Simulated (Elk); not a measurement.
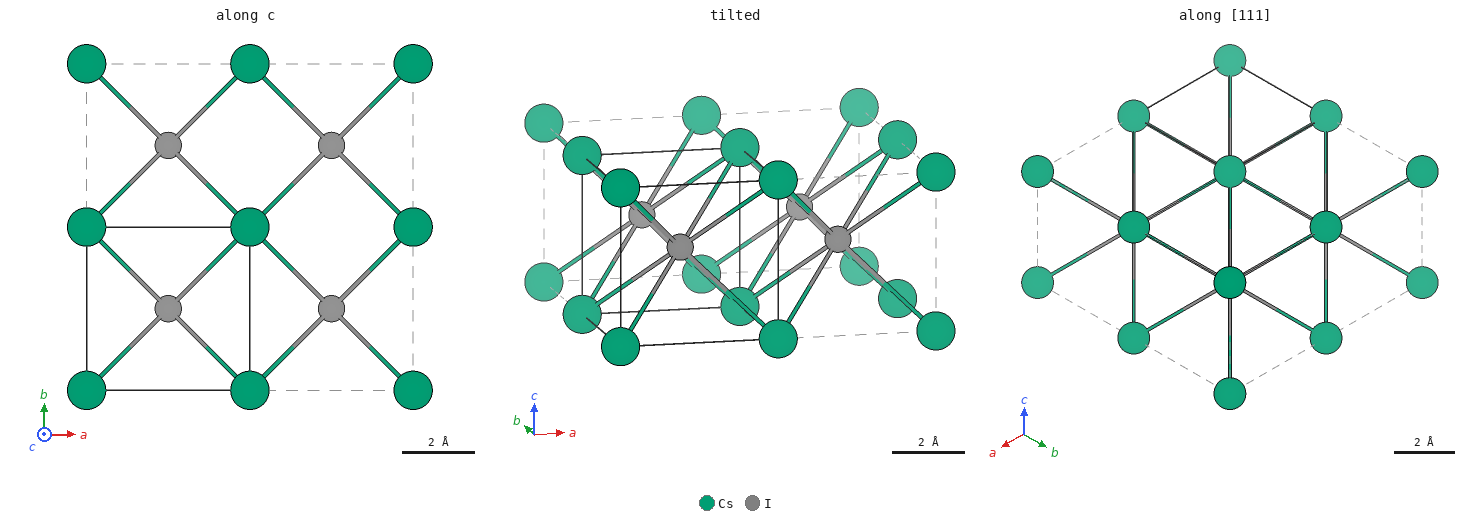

Crystal structure, ball-and-stick style, seen along the c axis, slightly off an axis and along [111]. Solid lines give the conventional unit cell, repeated here 2×2×1 times.

Give a description of the structure.

Composition: CsI. The symmetry is that of Pm-3m (No. 221), on a primitive cubic lattice. This arrangement goes by the name caesium chloride (CsCl, B2) type. With Z = 1, the cell contains 1 Cs, 1 I. The neighbours of Cs are eight I in a cubic arrangement at about 4.0 Å. Each I atom has eight Cs in a cubic arrangement at about 4.0 Å around it. The bonds build a three-dimensional framework.

Starting structure: a structure as deposited in the Crystallography Open Database. Earlier steps of the study may have refined or changed the cell and positions. An electronic-structure calculation with Elk was run on it.

Cost: the Elk run behind this (2 atoms in its input) took 29 s of wall time on one thread of Arm Neoverse V1. Command: `OMP_NUM_THREADS=1 elk`. The host was shared, so the time is rough.
